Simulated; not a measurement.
## What a change does: single-point calculation on Cs₂Ni₃S₄

System: Cs₂Ni₃S₄ (Fmmm, 9 atoms in the cell).
Method of run A: DFT PBEsol, scalar-relativistic, plane waves, PAW, no spin polarisation.

The structure derives from a Materials Project entry. Text and figures count atoms from 1; the logs count them from 0 in places.

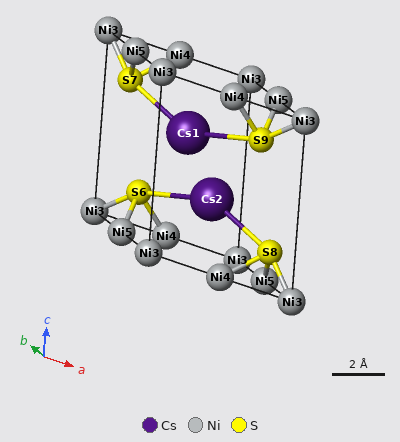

The input geometry (ball-and-stick view of the cell of the calculation, seen slightly off an axis; atoms are numbered from 1 in the order of the input).

### The input, run A
```yaml
crystal:
  lattice:
    - [2.987527, 5.066892, 0.0]
    - [2.987527, -5.066892, 0.0]
    - [-2.987527, 0.0, -7.346199]
  atoms:
    - { symbol: Cs, position: [0.338852, 0.338852, 0.677704] }
    - { symbol: Cs, position: [0.661148, 0.661148, 0.322296] }
    - { symbol: Ni, position: [0.0, 0.0, 0.0] }
    - { symbol: Ni, position: [0.5, 0.0, 0.0] }
    - { symbol: Ni, position: [0.0, 0.5, 0.0] }
    - { symbol: S, position: [0.2641055, 0.9286555, 0.192761] }
    - { symbol: S, position: [0.0713445, 0.7358945, 0.807239] }
    - { symbol: S, position: [0.9286555, 0.2641055, 0.192761] }
    - { symbol: S, position: [0.7358945, 0.0713445, 0.807239] }
basis:
  ecutwfc: 420
  fft_grid_basis: typed
kpoints:
  mp_grid: { grid: [6, 6, 6] }
hamiltonian:
  xc: pbesol
  pseudopotentials: { kind: paw }
scf:
  occupations: { method: gaussian, width: 0.05 }
output:
  forces: true
  stress: true
  eigenvalues: true
  bader: true
  write_density: true
  volumetric_format: npy
  elf: true
```

Launched with:
```bash
dft run input.yaml --threads 2 --pin off --max-ram 4096MiB --backend cpu --events-out ev --progress --plain --runs-dir out
```

Hardware: 2 threads of Arm Neoverse V2, 112 GiB of memory available, shared host.

### Output, shortened to warnings, some set-up lines, iterations and results (run A)
```
Basis set: ecut = 420 eV, 4337 PW (Γ), exchange–correlation on 80×80×108 points (8 copies of the dense FFT grid, shifted against one another)
Symmetry: 8 space group operations
k-points: 46 of 216
Initial density: superposition of atomic densities (neutral atoms: chi_scale 0, normalization atom), corrected by the library's trained network
[...]
SCF iter   1: F=—  HF=-32133.189290 eV  |F-HF|=—  |Δ(HF+E_count)|=         —  Δρ=1.16e-2  dr2=1.52e-1  ethr=1.77e-3  ⟨swp⟩=7.0  Hψ=10756  notcnv=0  defer=31
SCF iter   2: F=—  HF=-32133.194441 eV  |F-HF|=—  |Δ(HF+E_count)|=   5.15e-3  Δρ=1.36e-2  dr2=3.36e-1  ethr=1.59e-4  ⟨swp⟩=2.3  Hψ=5460  notcnv=0  defer=228
SCF iter   3: F=—  HF=-32133.157619 eV  |F-HF|=—  |Δ(HF+E_count)|=   3.68e-2  Δρ=5.12e-3  dr2=3.32e-2  ethr=1.59e-4  ⟨swp⟩=2.2  Hψ=3754  notcnv=0  defer=228
SCF iter   4: F=—  HF=-32133.153179 eV  |F-HF|=—  |Δ(HF+E_count)|=   4.44e-3  Δρ=1.75e-3  dr2=4.76e-3  ethr=3.46e-5  ⟨swp⟩=2.0  Hψ=3594  notcnv=0  defer=227
SCF iter   5: F=—  HF=-32133.153061 eV  |F-HF|=—  |Δ(HF+E_count)|=   1.18e-4  Δρ=1.54e-3  dr2=4.05e-3  ethr=4.96e-6  ⟨swp⟩=2.0  Hψ=3480  notcnv=0  defer=227
SCF iter   6: F=—  HF=-32133.152805 eV  |F-HF|=—  |Δ(HF+E_count)|=   2.56e-4  Δρ=5.67e-4  dr2=5.85e-4  ethr=4.22e-6  ⟨swp⟩=1.2  Hψ=2599  notcnv=0  defer=227
SCF iter   7: F=—  HF=-32133.152790 eV  |F-HF|=—  |Δ(HF+E_count)|=   1.44e-5  Δρ=1.70e-4  dr2=4.49e-5  ethr=6.09e-7  ⟨swp⟩=1.8  Hψ=2560  notcnv=0  defer=227
SCF iter   8: F=—  HF=-32133.152757 eV  |F-HF|=—  |Δ(HF+E_count)|=   3.32e-5  Δρ=2.29e-5  dr2=1.45e-6  ethr=4.68e-8  ⟨swp⟩=2.0  Hψ=3521  notcnv=0  defer=227
SCF iter   9: F=—  HF=-32133.152757 eV  |F-HF|=—  |Δ(HF+E_count)|=   2.60e-7  Δρ=1.49e-5  dr2=4.34e-7  ethr=1.51e-9  ⟨swp⟩=2.0  Hψ=4399  notcnv=0  defer=227
SCF iter  10: F=-32133.152757 eV  HF=-32133.152757 eV  |F-HF|=5.35e-8  |Δ(HF+E_count)|=   1.45e-8  Δρ=5.87e-6  dr2=6.80e-8  ethr=1.04e-10  ⟨swp⟩=9.7  Hψ=12440  notcnv=0
SCF 1 converged in 10 iterations: F = -32133.152757 eV  dr2 = 6.80e-8
SCF converged after 10 iterations
Free energy (F): -32133.152757 eV
Harris-Foulkes:  -32133.152757 eV  (|F-HF|=5.35e-8)
Internal energy: -32133.152757 eV  (E = F + TS)
E sigma→0 (E₀):  -32133.152757 eV
Fermi energy:    7.468564 eV
--- Per-component energies (eV) ---
  E_band       = -1480.206896
  E_kinetic    = 1565.877156
  E_local      = -21656.140825  (includes V_loc(G=0)·N_el)
  E_nonlocal   = 2094.926448
  E_hartree    = 9547.165724
  E_xc         = -983.710798
  E_vxc        = -930.379641  (∫ρ·V_xc dr)
  E_paw        = -17096.736853  (= ΣΔE_a)
  E_vpaw       = -1648.795260  (= ΣTr[D̂ρ^β])
  E_aug_tail   = 0.001525  (compensation charges beyond the density's cutoff)
  E_ewald      = -5605.663119
  E_core_change = 1.127984  (= ΣΔE_core)
  E_smearing   = -0.000000  (= −TS)
  E_closure    = -0.000000  (closes the sum)
  Σ components = -32133.152757   (vs F -32133.152757, Δ=0.00e0)
--- Forces (eV/Å), atoms counted from 1 ---
  atom   1  Cs     0.00000000     0.00000000    -0.09425143
  atom   2  Cs     0.00000000     0.00000000     0.09425143
  atom   3  Ni    -0.00000000     0.00000000     0.00000000
  atom   4  Ni     0.00000000     0.00000000     0.00000000
  atom   5  Ni     0.00000000     0.00000000     0.00000000
  atom   6  S      0.00000000    -0.01154328     0.44547751
  atom   7  S      0.00000000    -0.01154328    -0.44547751
  atom   8  S     -0.00000000     0.01154328     0.44547751
  atom   9  S      0.00000000     0.01154328    -0.44547751
  max |Σ_I F_I| component: 1.11e-16 eV/Å
--- Stress (GPa, compression-positive) ---
       -2.815635       0.000000       0.000000
        0.000000      -2.773490       0.000000
        0.000000       0.000000      -2.434408
  P = ⅓ Tr σ = -2.6745 GPa (-26.745 kbar)
--- Bader charges: 9 sites ---
  site symbol  charge [e]  shift [e]
     0     Cs      0.7765     0.0000
     1     Cs      0.7765     0.0000
     2     Ni      0.3856     0.0009
     3     Ni      0.3883     0.0008
     4     Ni      0.3883     0.0008
     5      S     -0.6788     0.0006
     6      S     -0.6788     0.0006
     7      S     -0.6788     0.0006
     8      S     -0.6788     0.0006
  estimated error of the sums over rays = 4.3e-4 e
```

The input of run B differs as follows (lines with − go, lines with + come):
```diff
-    - { symbol: Cs, position: [0.661148, 0.661148, 0.322296] }
+    - { symbol: Cs, position: [0.6602315272, 0.6684847069, 0.3344400189] }
-  elf: true
```

How does run B compare with run A?

With the same functional and potentials, run B lies 1.6 meV per atom higher. The SCF takes 12 iterations against 10. The irreducible k-points go from 46 to 112. On the same kind of shared host run B took about 2.1 times as long.

### Output, shortened to warnings, some set-up lines, iterations and results (run B)
```
Basis set: ecut = 420 eV, 4337 PW (Γ), exchange–correlation on 80×80×108 points (8 copies of the dense FFT grid, shifted against one another)
Symmetry: 1 space group operations
k-points: 112 of 216 (time reversal used)
Initial density: superposition of atomic densities (neutral atoms: chi_scale 0, normalization atom), corrected by the library's trained network
[...]
SCF iter   1: F=—  HF=-32133.174284 eV  |F-HF|=—  |Δ(HF+E_count)|=         —  Δρ=1.16e-2  dr2=1.51e-1  ethr=1.77e-3  ⟨swp⟩=7.2  Hψ=26468  notcnv=0  defer=82
SCF iter   2: F=—  HF=-32133.179681 eV  |F-HF|=—  |Δ(HF+E_count)|=   5.40e-3  Δρ=1.36e-2  dr2=3.36e-1  ethr=1.58e-4  ⟨swp⟩=2.3  Hψ=13259  notcnv=0  defer=585
SCF iter   3: F=—  HF=-32133.142775 eV  |F-HF|=—  |Δ(HF+E_count)|=   3.69e-2  Δρ=5.08e-3  dr2=3.26e-2  ethr=1.58e-4  ⟨swp⟩=2.1  Hψ=9067  notcnv=0  defer=585
SCF iter   4: F=—  HF=-32133.138393 eV  |F-HF|=—  |Δ(HF+E_count)|=   4.38e-3  Δρ=1.84e-3  dr2=5.36e-3  ethr=3.40e-5  ⟨swp⟩=2.0  Hψ=8539  notcnv=0  defer=474
SCF iter   5: F=—  HF=-32133.138128 eV  |F-HF|=—  |Δ(HF+E_count)|=   2.65e-4  Δρ=1.32e-3  dr2=2.98e-3  ethr=5.58e-6  ⟨swp⟩=2.0  Hψ=8278  notcnv=0  defer=369
SCF iter   6: F=—  HF=-32133.137943 eV  |F-HF|=—  |Δ(HF+E_count)|=   1.85e-4  Δρ=4.90e-4  dr2=4.45e-4  ethr=3.11e-6  ⟨swp⟩=1.2  Hψ=6273  notcnv=0  defer=369
SCF iter   7: F=—  HF=-32133.137939 eV  |F-HF|=—  |Δ(HF+E_count)|=   3.82e-6  Δρ=1.48e-4  dr2=3.24e-5  ethr=4.63e-7  ⟨swp⟩=2.0  Hψ=6692  notcnv=0  defer=369
SCF iter   8: F=—  HF=-32133.137915 eV  |F-HF|=—  |Δ(HF+E_count)|=   2.49e-5  Δρ=2.25e-5  dr2=1.50e-6  ethr=3.38e-8  ⟨swp⟩=2.3  Hψ=10060  notcnv=0  defer=369
SCF iter   9: F=—  HF=-32133.137916 eV  |F-HF|=—  |Δ(HF+E_count)|=   1.32e-6  Δρ=8.61e-5  dr2=1.29e-5  ethr=1.56e-9  ⟨swp⟩=2.0  Hψ=11156  notcnv=0  defer=369
SCF iter  10: F=—  HF=-32133.137915 eV  |F-HF|=—  |Δ(HF+E_count)|=   8.91e-7  Δρ=2.99e-5  dr2=1.71e-6  ethr=1.56e-9  ⟨swp⟩=2.0  Hψ=11152  notcnv=0  defer=369
SCF iter  11: F=—  HF=-32133.137915 eV  |F-HF|=—  |Δ(HF+E_count)|=   7.09e-8  Δρ=1.99e-5  dr2=6.79e-7  ethr=1.56e-9  ⟨swp⟩=2.0  Hψ=7982  notcnv=0  defer=369
SCF iter  12: F=-32133.137915 eV  HF=-32133.137915 eV  |F-HF|=1.27e-9  |Δ(HF+E_count)|=   5.87e-8  Δρ=2.56e-6  dr2=2.12e-8  ethr=1.04e-10  ⟨swp⟩=8.6  Hψ=28041  notcnv=0
SCF 1 converged in 12 iterations: F = -32133.137915 eV  dr2 = 2.12e-8
SCF converged after 12 iterations
Free energy (F): -32133.137915 eV
Harris-Foulkes:  -32133.137915 eV  (|F-HF|=1.27e-9)
Internal energy: -32133.137915 eV  (E = F + TS)
E sigma→0 (E₀):  -32133.137915 eV
Fermi energy:    7.478754 eV
--- Per-component energies (eV) ---
  E_band       = -1479.652675
  E_kinetic    = 1565.674636
  E_local      = -21594.906696  (includes V_loc(G=0)·N_el)
  E_nonlocal   = 2094.988769
  E_hartree    = 9516.876174
  E_xc         = -983.601749
  E_vxc        = -930.237821  (∫ρ·V_xc dr)
  E_paw        = -17096.798290  (= ΣΔE_a)
  E_vpaw       = -1648.910736  (= ΣTr[D̂ρ^β])
  E_aug_tail   = 0.001526  (compensation charges beyond the density's cutoff)
  E_ewald      = -5636.500270
  E_core_change = 1.127984  (= ΣΔE_core)
  E_smearing   = -0.000000  (= −TS)
  E_closure    = 0.000000  (closes the sum)
  Σ components = -32133.137915   (vs F -32133.137915, Δ=0.00e0)
--- Forces (eV/Å), atoms counted from 1 ---
  atom   1  Cs    -0.00847679     0.00438874    -0.14139872
  atom   2  Cs     0.02661743     0.04963823     0.20838979
  atom   3  Ni    -0.00299381     0.00125537    -0.01660642
  atom   4  Ni     0.00281703    -0.00492166    -0.02034252
  atom   5  Ni    -0.00390150    -0.00837335    -0.01979620
  atom   6  S     -0.00583880    -0.02948663     0.43887799
  atom   7  S     -0.00029618    -0.00646642    -0.43976122
  atom   8  S     -0.00759965    -0.01203220     0.43098673
  atom   9  S     -0.00032751     0.00599648    -0.44033808
  max |Σ_I F_I| component: 1.13e-5 eV/Å
--- Stress (GPa, compression-positive) ---
       -2.846318       0.001142       0.001073
        0.001142      -2.897978      -0.049370
        0.001073      -0.049370      -2.546023
  P = ⅓ Tr σ = -2.7634 GPa (-27.634 kbar)
--- Bader charges: 9 sites ---
  site symbol  charge [e]  shift [e]
     0     Cs      0.7753     0.0000
     1     Cs      0.7818     0.0000
     2     Ni      0.3878     0.0009
     3     Ni      0.3908     0.0008
     4     Ni      0.3907     0.0008
     5      S     -0.6798     0.0006
     6      S     -0.6828     0.0006
     7      S     -0.6799     0.0006
     8      S     -0.6840     0.0006
  estimated error of the sums over rays = 4.4e-4 e
```

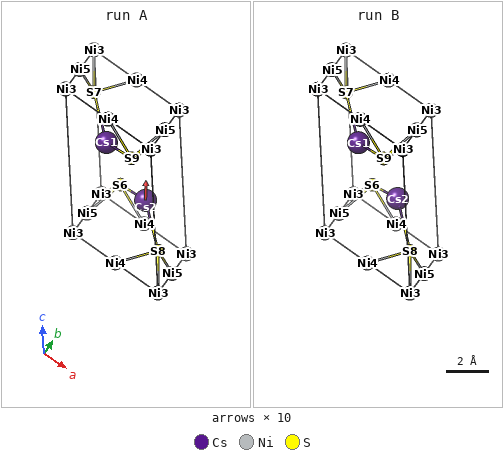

The two input geometries at one scale (ball-and-stick view of the cell of the calculation, seen slightly off an axis). The red arrows on the first give the shifts of the atoms relative to the cell, magnified 10 times. Cs2 moves most: 0.100 Å. S and Ni stay in place. The cell doesn't change. Among the contacts that change: Cs2–S9 3.947 → 3.849 Å, Cs2–S8 3.499 → 3.564 Å, Cs2–S7 3.947 → 3.885 Å, Cs2–S6 3.566 → 3.625 Å.

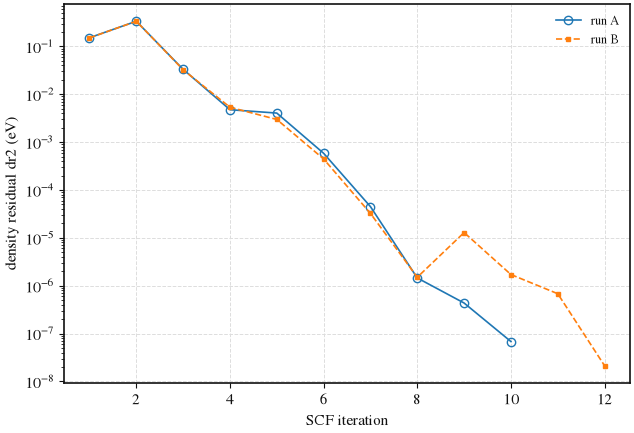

Convergence of the two runs: density residual dr2 against the SCF iteration. Run A takes 10 iterations in all, and run B takes 12.

### The two runs side by side

| quantity | run A | run B |
| --- | --- | --- |
| outcome | converged | converged |
| free energy per atom (eV) | −3570.3503 | −3570.3487 |
| gap on the mesh (eV) | 0.86 | 0.85 |
| pressure (GPa) | −2.67 | −2.76 |
| largest force (eV/Å) | 0.446 | 0.440 |
| SCF iterations | 10 | 12 |
| irreducible k-points | 46 | 112 |
| plane waves at Γ | 4337 | 4337 |
| wall time (shared host) | 54 s | 1.9 min |
